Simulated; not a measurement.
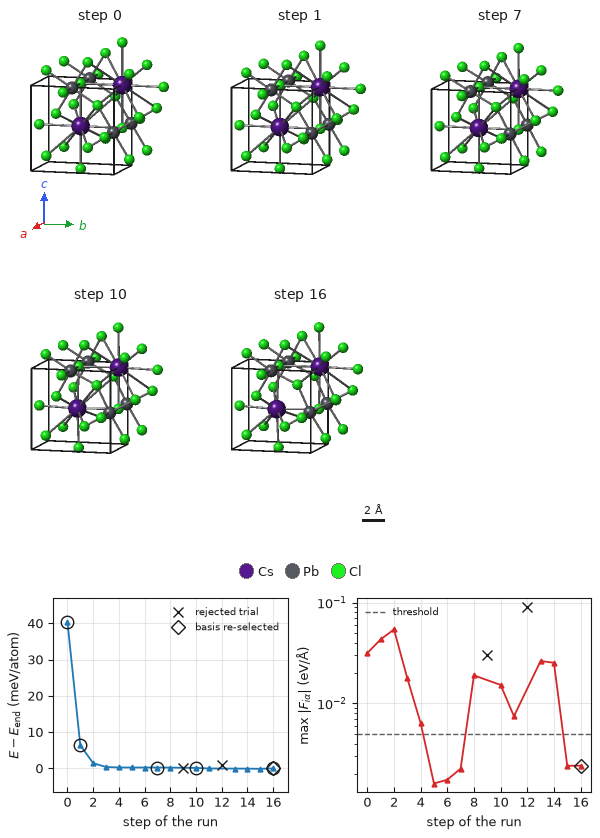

Frames of a relaxation of solid CsPbCl3 (built on the database structure type), marked on the history of the run. A ball-and-stick model of the cell of the calculation, seen slightly off an axis.

The calculation used DFT, LDA, plane waves, PAW.

Input file:
```yaml
crystal:
  lattice:
    - [5.807721307, 0.0, 0.0]
    - [0.0, 5.6310401527, 5.6310408804]
    - [0.0, -5.6310401527, 5.6310408804]
  atoms:
    - { symbol: Cs, position: [0.5, 0.9930959828, 0.9930959828] }
    - { symbol: Cs, position: [0.5, 0.4920476284, 0.4920476284] }
    - { symbol: Pb, position: [0.0, 0.4929496117, 0.992758342] }
    - { symbol: Pb, position: [0.0, 0.992758342, 0.4929496117] }
    - { symbol: Cl, position: [0.0, 0.6840204682, 0.3014912042] }
    - { symbol: Cl, position: [0.5, 0.9929321655, 0.4925220217] }
    - { symbol: Cl, position: [0.5, 0.4925220217, 0.9929321655] }
    - { symbol: Cl, position: [0.0, 0.801809352, 0.801809352] }
    - { symbol: Cl, position: [0.0, 0.1843702335, 0.1843702335] }
    - { symbol: Cl, position: [0.0, 0.3014912042, 0.6840204682] }
kpoints:
  mp_grid: { grid: [4, 4, 4] }
hamiltonian:
  xc: lda
scf:
  occupations: { method: fermi_dirac, width: 0.02 }
relax:
  f_tol: 0.005
  cell: {}
```

Launched with:
```bash
dft run input.yaml --threads 2 --pin off --max-ram 20275MiB --backend cpu --events-out ev --progress --plain --runs-dir out
```

### Describe the path.

After 13 accepted moves (16 points after the start) the energy has fallen by 40.4 meV per atom. The largest force component goes from 0.032 to 0.0024 eV/Å. The pressure goes from −2.70 to 0.00 GPa. The line search rejected the trial steps at points 9, 12 of the run, counted from 0. At 1 point the geometry stayed and the basis and grid were re-selected for the new cell (energy shift of 0.1 meV per atom at most each time). The largest move relative to the cell is that of Cs2, 0.34 Å along [0 −1 −1]. Largest moves by element: Cs 0.34 Å, Cl 0.31 Å, Pb 0.06 Å. The drawn cell changes as follows: a 5.808 → 5.625 Å (−3.1 %), b = c 7.963 → 7.605 Å (−4.5 %), α 90.0° → 89.8°; the volume changes by −11.7 %. Some distances before and after: Cs2–Cl9 4.521 → 4.063 Å, Cs2–Cl6 3.975 → 3.564 Å, Cs2–Cl8 4.539 → 4.873 Å, Cs1–Cl6 3.977 → 3.650 Å. Among the angles between lasting bonds that change: Pb3–Cl8–Pb4 153.5° → 140.4°, Cl8–Pb4–Cl9 179.9° → 172.1°, Cs1–Cl8–Cs1 106.9° → 112.5°. The space group stays Amm2 (No. 38). Energy changes below include the shifts from bases selected anew. From step 0 to 1: volume −7.7 %, energy −34.0 meV per atom. From step 1 to 7: Cl8 moves most (0.15 Å), volume −4.4 %, energy −6.1 meV per atom. From step 7 to 10: Cs2 moves most (0.19 Å), volume −0.5 %, energy −0.1 meV per atom. From step 10 to 16: Cs2 moves most (0.13 Å), volume +0.7 %, energy −0.1 meV per atom.

```
step  E − E(0), meV/atom  largest force component, eV/Å  pressure, GPa  volume, Å³/atom                      note
   0                0.00                         0.0317          -2.70           36.831                          
   1              -34.01                         0.0432          -0.98           33.989                          
   2              -38.94                         0.0543           0.29           32.415                          
   3              -40.00                         0.0178           0.05           32.512                          
   4              -40.14                         0.0064           0.00           32.477                          
   5              -40.15                         0.0016           0.00           32.494                          
   6              -40.15                         0.0017           0.00           32.489                          
   7              -40.15                         0.0023           0.01           32.482                          
   8              -40.18                         0.0190           0.13           32.327                          
   9              -40.16                         0.0300           0.21           32.224                  rejected
  10              -40.25                         0.0153           0.14           32.314                          
  11              -40.41                         0.0075           0.13           32.351                          
  12              -39.34                         0.0902          -0.31           32.968                  rejected
  13              -40.45                         0.0264           0.04           32.496                          
  14              -40.46                         0.0253          -0.03           32.579                          
  15              -40.51                         0.0024           0.00           32.531                          
  16              -40.40                         0.0024           0.00           32.531  same geometry, new basis
```

Time and hardware: the LDA relaxation behind this (10 atoms in its input) took 2.9 min of wall time on 2 threads of AMD EPYC 7R13 (Zen 3), with a peak memory of 0.93 GiB. The host was shared, and the program was a development build.
